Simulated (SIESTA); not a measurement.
## Ga2AsP: 5 runs along one coordinate

System: Ga2AsP (4 atoms in the cell).
Method: Kohn-Sham DFT of a periodic cell, PBEsol, PseudoDojo 0.4 standard, converted to PSML, no spin polarisation (SIESTA 5.4.2).

The 5 runs differ only in the geometry, by an even scaling of the cell at fixed fractional positions. The structure derives from a Materials Project entry.

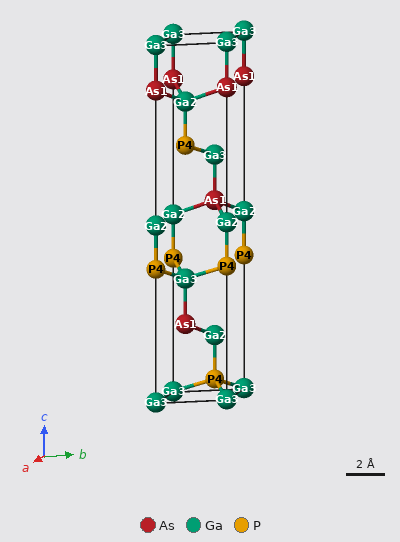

Figure 1. The structure of run 3 (ball-and-stick view of the cell 3 times as large as that of the calculation, set on its symmetry axes, seen slightly off an axis; atoms are numbered from 1 in the order of the input). An atom can appear more than once, as a periodic image.

### Input of run 3
```
SystemName                      Ga2AsP
SystemLabel                     Ga2AsP
NumberOfSpecies                 3
NumberOfAtoms                   4
%block ChemicalSpeciesLabel
  1  33 As
  2  31 Ga
  3  15 P
%endblock ChemicalSpeciesLabel

LatticeConstant                 1.0 Ang
%block LatticeVectors
     1.9519203867     1.1269417607     6.3741946830
    -1.9519203867     1.1269417607     6.3741946830
     0.0000000000    -2.2538835213     6.3741946830
%endblock LatticeVectors
AtomicCoordinatesFormat         Fractional
%block AtomicCoordinatesAndAtomicSpecies
     0.8750665300     0.8750665300     0.8750665300  1  As
     0.4975089600     0.4975089600     0.4975089600  2  Ga
     0.0024443000     0.0024443000     0.0024443000  2  Ga
     0.3749802200     0.3749802200     0.3749802200  3  P
%endblock AtomicCoordinatesAndAtomicSpecies

%block kgrid.MonkhorstPack
    8   0   0  0.0
    0   8   0  0.0
    0   0   8  0.0
%endblock kgrid.MonkhorstPack
XC.Functional                   GGA
XC.Authors                      PBEsol
PAO.BasisSize                   DZP
PAO.EnergyShift                 0.003 Ry
Mesh.Cutoff                     800 Ry
OccupationFunction              FD
ElectronicTemperature           0.05 eV
MaxSCFIterations                120
SCF.MustConverge                false
SCF.Mixer.Method                Pulay
SCF.Mixer.Weight                0.25
SCF.Mixer.History               8
SCF.DM.Tolerance                5.0e-05
SCF.H.Tolerance                 1.0e-03 eV
WriteForces                     true
Charge.Mulliken                 end
%block PAO.Basis
  As 4
  n=4 0 2
    5.501 0.000
  n=4 1 2
    7.312 0.000
  n=3 2 2
    2.890 0.000
  n=4 2 1
    7.312
  Ga 4
  n=4 0 2
    6.562 0.000
  n=4 1 2
    9.354 0.000
  n=3 2 2
    3.582 0.000
  n=4 2 1
    9.354
%endblock PAO.Basis
```

Command:
```bash
siesta Ga2AsP.fdf > Ga2AsP.out 2>&1
```

Run 4 differs from it as follows:
```diff
-     1.9519203867     1.1269417607     6.3741946830
-    -1.9519203867     1.1269417607     6.3741946830
-     0.0000000000    -2.2538835213     6.3741946830
+     1.9651094380     1.1345564630     6.4172648725
+    -1.9651094380     1.1345564630     6.4172648725
+     0.0000000000    -2.2691129260     6.4172648725
```

### Results, with one run withheld

| run | volume per atom (Å³) | free energy per atom, from the lowest run given (meV) | pressure (GPa) | gap on the mesh (eV) |
| --- | --- | --- | --- | --- |
| 1 | 20.174 | 22.14 | 5.92 | 1.24 |
| 2 | 20.603 | 9.09 | 3.84 | 1.22 |
| 3 | 21.032 | 1.69 | 1.96 | 1.17 |
| 4 | 21.461 | ? | ? | ? |
| 5 | 21.890 | 0.00 | −1.23 | 0.93 |

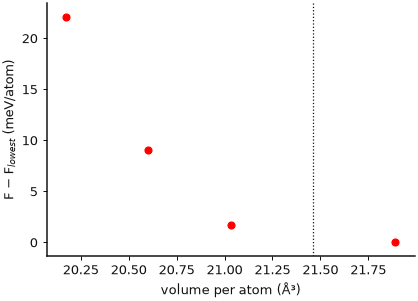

Figure 2. Free energy per atom of the runs given; the dotted line marks run 4.

What should run 4 give?

A quadratic polynomial in V^(−2/3) (the Birch–Murnaghan form), fitted to the 4 runs given, misses them by at most 0.14 meV per atom. With x = V^(−2/3) − 0.13176 Å⁻², it reads F = 3.2778 + 3650.4 x + 7.1295e+05 x² (meV per atom). At run 4 it gives −1.34 meV per atom, and the run itself gives −1.29. The slope of the fit gives a pressure −dF/dV of 0.27 GPa there, and the run prints 0.30 GPa. The fit has its minimum at 21.533 Å³ per atom, where V d²F/dV² gives 78.7 GPa. Cell shape and fractional positions are held, so this is the stiffness under even scaling; the relaxed bulk modulus wasn't computed. The gap on the mesh goes, without turning, from 1.24 eV in run 1 to 0.93 eV in run 5; run 4 has 1.07 eV. These are gaps of this functional on this mesh, which can miss the band edges; they aren't the measured gap.

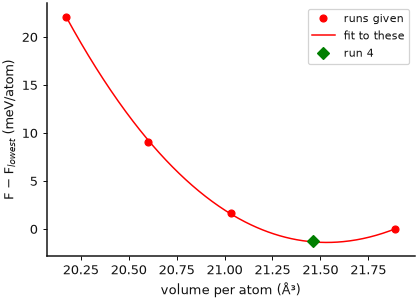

Figure 3. The fit and the withheld run.

### Some lines of the output (run 4)
```
[...]
outcell: Cell volume (Ang**3)        :     85.8448
stepf: Fermi-Dirac step function
siesta: Etot    =     -7225.863800
siesta: FreeEng =     -7225.863800
        iscf     Eharris(eV)        E_KS(eV)     FreeEng(eV)     dDmax    Ef(eV) dHmax(eV)
siesta: E_KS(eV) =            -7226.4005
siesta: E_KS - E_eggbox =     -7226.4005
siesta: Etot    =     -7226.400480
siesta: FreeEng =     -7226.400480
siesta:         Fermi =      -4.580182
siesta: Cell volume =         85.844815 Ang**3
    Orbital volume contribution        =           5.264348 eV
```

Notes: Points of doubt noted for this run: mulliken charges of long orbitals. With a small basis of atomic orbitals these values can differ much from converged plane-wave results.

Cost: 5 timed runs behind this (PBEsol single point; inputs of 4 atoms) needed 9.2 to 12 min of wall time each (median 11 min), on one thread of Arm Neoverse V1. The hosts were shared, so the times are rough.
